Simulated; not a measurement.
**Run report: CaGeO3, band-structure calculation (part 1 of 2)**

- system: CaGeO3 (20 atoms in the cell)
- method: DFT PBEsol, scalar-relativistic, plane waves, PAW, no spin polarisation

The structure derives from an entry of the Crystallography Open Database. Figures and captions count atoms from 1; the log counts them from 0 in places.

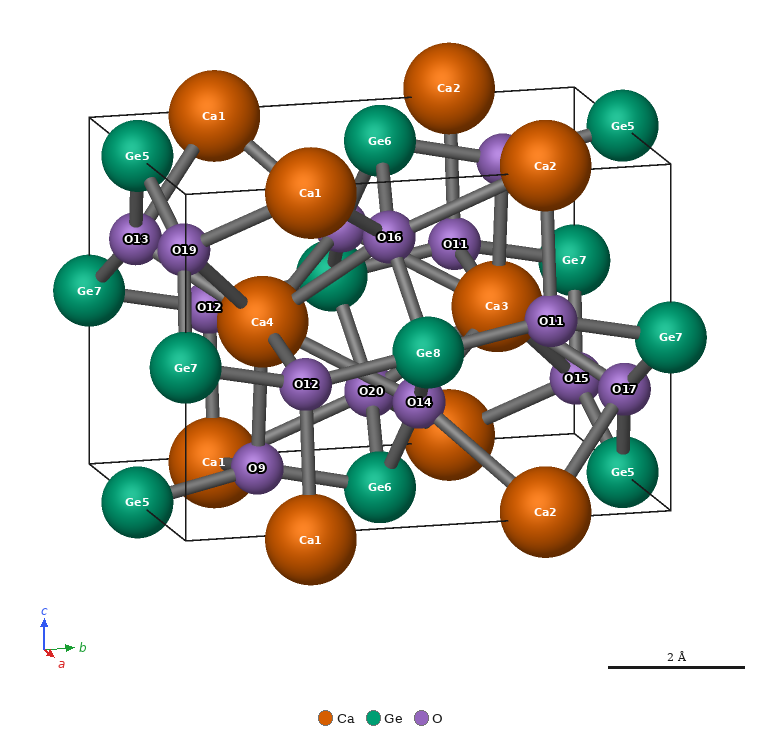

Fig. 1: The structure as given in the input (ball-and-stick view of the cell of the calculation, seen slightly off an axis; atoms are numbered from 1 in the order of the input). An atom can appear more than once, as a periodic image.

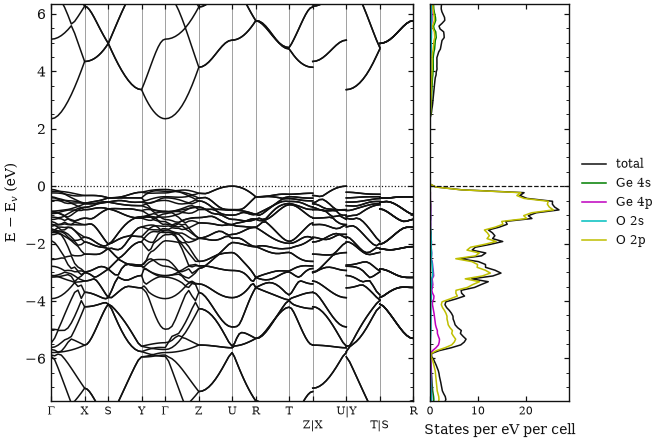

Fig. 2: Band structure along Γ–X–S–Y–Γ–Z–U–R–T–Z|X–U|Y–T|S–R and density of states (projected on Löwdin-orthogonalised atomic shells), with energies from the valence-band top. There is a gap of 2.35 eV on this path, indirect, from U to Γ.

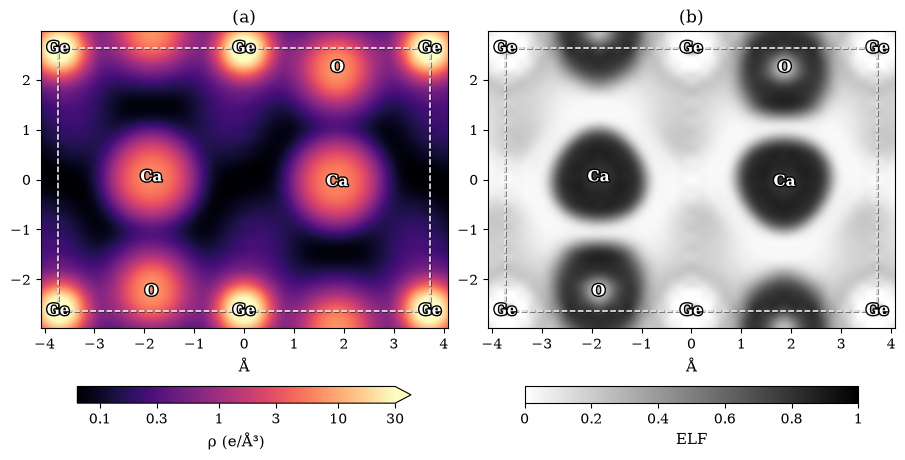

Fig. 3: (a) valence electron density; (b) ELF on the (100) plane of the conventional cell. Atoms in the plane: Ca, Ge and O. Ge–O (1.91 Å): ρ is about 0.77 e/Å³ halfway; the ELF is about 0.45 at the midpoint. Away from the nuclei the density in this plane falls to 0.06 e/Å³ at its lowest. The strong features right at Ca lie inside the PAW spheres (semicore, d or f shells) and say nothing about bonding. The fields are those of the smooth PAW valence density.

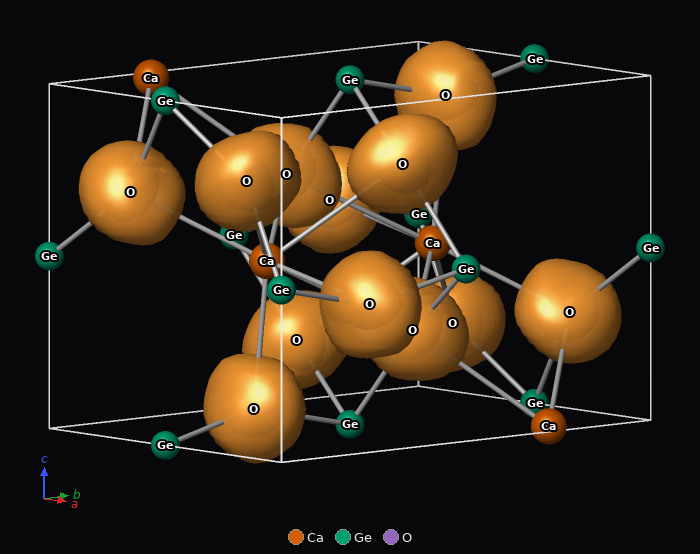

Fig. 4: Isosurface of the electron localisation function at 0.75 (orange), seen at an oblique angle. Only the valence region is drawn (cores and ρ < 0.01 e/Å³ removed). Sticks mark near contacts. The outline is the cell set on symmetry axes. Profiles from the grid: Ge–O (1.91 Å): the ELF is about 0.45 at the midpoint. Ca–O (2.31 Å): the ELF peaks at about 0.85 in the valence shell of O, 0.7 Å from its nucleus, and drops to about 0.10 between the two atoms (ionic bonding with no shared pair).

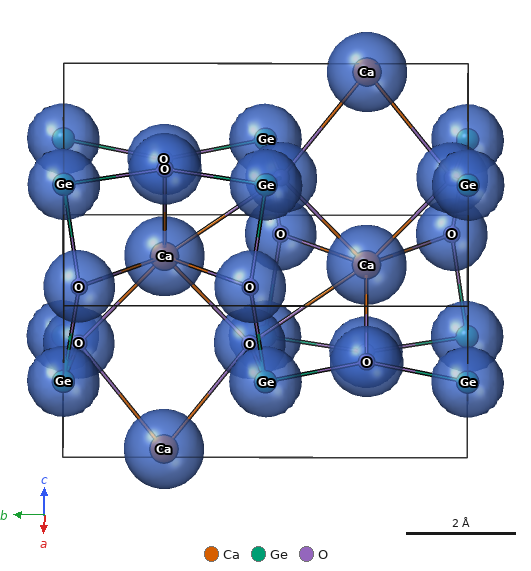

Fig. 5: Isosurface of the valence electron density at 1.5 e/Å³ (blue), seen at an oblique angle. Sticks mark near contacts. The outline is the cell set on symmetry axes. At this value the density breaks into separate islands; it holds about 65 % of the electrons treated as valence (semicore included). It is pinched off along the Ge–O (1.91 Å), Ca–O (2.31 Å), Ca–O (2.40 Å) and Ca–O (2.53 Å) contacts. On the grid the lowest density along these lines, outside the cores, is 0.73 e/Å³ (Ge–O, 1.91 Å), 0.31 e/Å³ (Ca–O, 2.31 Å), 0.26 e/Å³ (Ca–O, 2.40 Å) and 0.19 e/Å³ (Ca–O, 2.53 Å).

These pictures come from the run below.

Input file:
```yaml
crystal:
  lattice:
    - [5.3041418607, 0.0, 0.0]
    - [0.0, 7.4539739524, 0.0]
    - [0.0, 0.0, 5.2594627702]
  atoms:
    - { symbol: Ca, position: [0.0408252643, 0.25, 0.9912880988] }
    - { symbol: Ca, position: [0.9591747357, 0.75, 0.0087119012] }
    - { symbol: Ca, position: [0.4591747357, 0.75, 0.4912880988] }
    - { symbol: Ca, position: [0.5408252643, 0.25, 0.5087119012] }
    - { symbol: Ge, position: [0.5, 0.0, 0.0] }
    - { symbol: Ge, position: [0.5, 0.5, 0.0] }
    - { symbol: Ge, position: [0.0, 0.0, 0.5] }
    - { symbol: Ge, position: [0.0, 0.5, 0.5] }
    - { symbol: O, position: [0.48494085, 0.25, 0.0737044811] }
    - { symbol: O, position: [0.51505915, 0.75, 0.9262955189] }
    - { symbol: O, position: [0.01505915, 0.75, 0.5737044811] }
    - { symbol: O, position: [0.98494085, 0.25, 0.4262955189] }
    - { symbol: O, position: [0.2883581051, 0.0383822539, 0.7103789906] }
    - { symbol: O, position: [0.7116418949, 0.5383822539, 0.2896210094] }
    - { symbol: O, position: [0.2116418949, 0.9616177461, 0.2103789906] }
    - { symbol: O, position: [0.7883581051, 0.4616177461, 0.7896210094] }
    - { symbol: O, position: [0.7116418949, 0.9616177461, 0.2896210094] }
    - { symbol: O, position: [0.2883581051, 0.4616177461, 0.7103789906] }
    - { symbol: O, position: [0.7883581051, 0.0383822539, 0.7896210094] }
    - { symbol: O, position: [0.2116418949, 0.5383822539, 0.2103789906] }
basis:
  ecutwfc: 420
kpoints:
  mp_grid: { grid: [6, 4, 6] }
  band_path:
    path:
      - [[0.0, 0.0, 0.0], [0.5, 0.0, 0.0], [0.5, 0.5, 0.0], [0.0, 0.5, 0.0], [0.0, 0.0, 0.0], [0.0, 0.0, 0.5], [0.5, 0.0, 0.5], [0.5, 0.5, 0.5], [0.0, 0.5, 0.5], [0.0, 0.0, 0.5]]
      - [[0.5, 0.0, 0.0], [0.5, 0.0, 0.5]]
      - [[0.0, 0.5, 0.0], [0.0, 0.5, 0.5]]
      - [[0.5, 0.5, 0.0], [0.5, 0.5, 0.5]]
    npoints: 10
hamiltonian:
  xc: pbesol
scf:
  occupations: { method: gaussian, width: 0.02 }
  n_extra_bands: 50
output:
  forces: true
  stress: true
  eigenvalues: true
  populations: true
  dos: { projected: true, de: 0.02, nscf_kmesh: { grid: [9, 6, 9] } }
  bader: false
  write_density: true
  write_potential: true
  elf: true
  volumetric_format: npy
```

Launch command:
```bash
dft run input.yaml --threads 8 --pin off --max-ram 22528MiB --backend cpu --events-out ev --progress --plain --runs-dir out
```

What the program printed:
```
scf.n_extra_bands = 50 over 84 filled bands (N_el = 168.0): the run solves 134 bands
Engine: dft, x86_64-unknown-linux-gnu
Pseudopotentials: kind: paw
Pseudopotential: Ca, paw, valence charge 10, recommended cutoff 420 eV (normal), Ca.paw
Pseudopotential: Ge, paw, valence charge 14, recommended cutoff 420 eV (normal), Ge.paw
Pseudopotential: O, paw, valence charge 6, recommended cutoff 420 eV (normal), O.paw
Functional definition: PBEsol
  exchange = pbesol_x
  correlation = pbesol_c
Crystal: 20 atoms, lattice volume = 207.943 Å³
Basis set: ecut = 420 eV, 4097 PW (Γ), exchange–correlation on 72×100×72 points (8 copies of the dense FFT grid, shifted against one another)
Bands: 134, of which v1, the nominal top of the filled ones, is band 84 counted from 1 (83 counted from 0)
Symmetry: 8 space group operations
Space group: Pnma (ITA 62), of the structure as read, at distance tolerance 5.9e-5 Å
k-points: 48 of 144
Non-local potential: Ca, projectors of the file, l = 0: 3, l = 1: 2, l = 2: 2
Non-local potential: Ge, projectors of the file, l = 0: 2, l = 1: 2, l = 2: 3, l = 3: 1
Non-local potential: O, projectors of the file, l = 0: 2, l = 1: 2, l = 2: 1
PAW form: soft (Blöchl's): semilocal exchange-correlation on the pseudo side does not see the compensation charge
PAW frozen core: Ca, regenerated for the run's functional, and the local potential with it (the file was generated under x = pbe(κ = 0.804, μ = 0.2195149727645171), c = pbe(β = 0.06672455060314922))
PAW frozen core: Ge, regenerated for the run's functional, and the local potential with it (the file was generated under x = pbe(κ = 0.804, μ = 0.2195149727645171), c = pbe(β = 0.06672455060314922))
PAW frozen core: O, regenerated for the run's functional, and the local potential with it (the file was generated under x = pbe(κ = 0.804, μ = 0.2195149727645171), c = pbe(β = 0.06672455060314922))
PAW one-centre angular grid: Ca, 110 points (default); XC on 64 Gauss nodes
PAW one-centre angular grid: Ge, 590 points (default); XC on 64 Gauss nodes
PAW one-centre angular grid: O, 110 points (default); XC on 64 Gauss nodes
Initial density: superposition of atomic densities (neutral atoms: chi_scale 0, normalization atom), corrected by the library's trained network
Initial wavefunctions: pseudopotential atomic-orbital guess
Functional: x = pbesol(κ = 0.804, μ = 0.12345679012345678), c = pbesol(β = 0.046)
SCF iter   1: F=—  HF=-30935.540990 eV  |F-HF|=—  |Δ(HF+E_count)|=         —  Δρ=1.60e-2  dr2=4.07e-1  ethr=1.77e-3  ⟨swp⟩=6.0  Hψ=28730  notcnv=0  defer=814
preconditioner: auto → Resta (q_TF=auto, 2.633 Å⁻¹)  ε∞=3.0  [insulator: Δε(μ)=2.276 eV  Ē_g=22.796 eV  σ=0.020 eV  W_gap=1.00  n_scr=58 (ndim 8)  ℏωp=32.6 eV  f_vac=0.000  D(μ)=0.00/eV (n_scr^D=0)  ε∞_Penn≈3.0]
SCF iter   2: F=—  HF=-30935.438192 eV  |F-HF|=—  |Δ(HF+E_count)|=   1.03e-1  Δρ=6.30e-3  dr2=7.34e-2  ethr=2.42e-4  ⟨swp⟩=2.0  Hψ=7675  notcnv=0  defer=2165
SCF iter   3: F=—  HF=-30935.419088 eV  |F-HF|=—  |Δ(HF+E_count)|=   1.91e-2  Δρ=9.45e-4  dr2=9.13e-4  ethr=4.37e-5  ⟨swp⟩=2.0  Hψ=6637  notcnv=0  defer=2165
SCF iter   4: F=—  HF=-30935.419147 eV  |F-HF|=—  |Δ(HF+E_count)|=   5.84e-5  Δρ=2.35e-4  dr2=9.33e-5  ethr=5.43e-7  ⟨swp⟩=2.1  Hψ=6148  notcnv=0  defer=2165
SCF iter   5: F=—  HF=-30935.419081 eV  |F-HF|=—  |Δ(HF+E_count)|=   6.57e-5  Δρ=6.24e-5  dr2=7.28e-6  ethr=5.55e-8  ⟨swp⟩=2.0  Hψ=8251  notcnv=0  defer=2165
SCF iter   6: F=—  HF=-30935.419677 eV  |F-HF|=—  |Δ(HF+E_count)|=   5.96e-4  Δρ=2.08e-5  dr2=6.92e-7  ethr=4.33e-9  ⟨swp⟩=2.0  Hψ=8299  notcnv=0  defer=2165
SCF iter   7: F=-30935.419678 eV  HF=-30935.419678 eV  |F-HF|=7.10e-9  |Δ(HF+E_count)|=   3.57e-7  Δρ=4.32e-6  dr2=3.03e-8  ethr=5.95e-11  ⟨swp⟩=14.0  Hψ=48127  notcnv=0
SCF 1 converged in 7 iterations: F = -30935.419678 eV  dr2 = 3.03e-8
  greatest PAW one-centre occupation: 0.999 electrons in one spin orbital (limit 2), on the Ge atom at site 5 (counted from 0), in its partial waves of l = 2
NSCF: frozen V_eff on 124 k-points
NSCF: frozen V_eff on 100 k-points
SCF converged after 7 iterations
Free energy (F): -30935.419678 eV
Harris-Foulkes:  -30935.419678 eV  (|F-HF|=7.10e-9)
Internal energy: -30935.419678 eV  (E = F + TS)
E sigma→0 (E₀):  -30935.419678 eV
Fermi energy:    10.791256 eV
--- Per-component energies (eV) ---
  E_band       = -670.573071
  E_kinetic    = 3686.483360
  E_local      = -14474.122562  (includes V_loc(G=0)·N_el)
  E_nonlocal   = 2547.488273
  E_hartree    = 5818.736109
  E_xc         = -1725.891962
  E_vxc        = -2075.676582  (∫ρ·V_xc dr)
  E_paw        = -13123.928365  (= ΣΔE_a)
  E_vpaw       = -1992.254875  (= ΣTr[D̂ρ^β])
  E_aug_tail   = 0.030825  (compensation charges beyond the density's cutoff)
  E_ewald      = -13668.785733
  E_core_change = 4.570377  (= ΣΔE_core)
  E_smearing   = -0.000000  (= −TS)
  E_closure    = 0.000000  (closes the sum)
  Σ components = -30935.419678   (vs F -30935.419678, Δ=0.00e0)
```

The PBEsol single point behind this (20 atoms in its input) needed 2 min of wall time on 8 threads of AMD EPYC (Zen 3), with a peak memory of 2.8 GiB. The host was shared, so the time is rough. The program was a development build.
